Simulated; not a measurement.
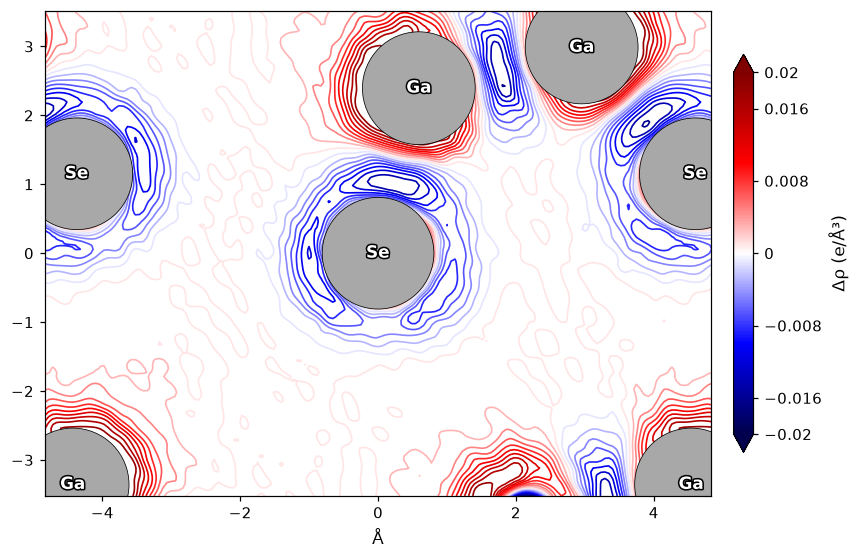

GaSe. Difference of the valence pseudo-densities of two functionals at the same geometry, on the (101̄) plane of the calculation cell: one of LDA and r2SCAN less the other.

Space group R3m; a structure from a database of computed crystals, not necessarily the ambient phase.

Both computed with an electronic-structure code (plane waves, PAW), on the same k-point mesh. Grey discs cover the atomic cores.

Which was subtracted from which, and what does the map show?

It is LDA less r2SCAN. Against r2SCAN, LDA gives less density around Se (−0.010 e/Å³ on average at 1.0 Å from the nucleus), more density around Ga (+0.010 e/Å³ on average at 1.0 Å from the nucleus) and a change of −0.015 e/Å³ at the midpoint of Ga–Ga and −0.011 e/Å³ at the midpoint of Ga–Se.

Run times: of two timed runs behind this (inputs of 4 atoms), the shorter took 3 min of wall time and the longer 5.1 min, on one thread of Intel Xeon at 2.3 GHz. The hosts were shared, so the times are rough. The program was a development build.
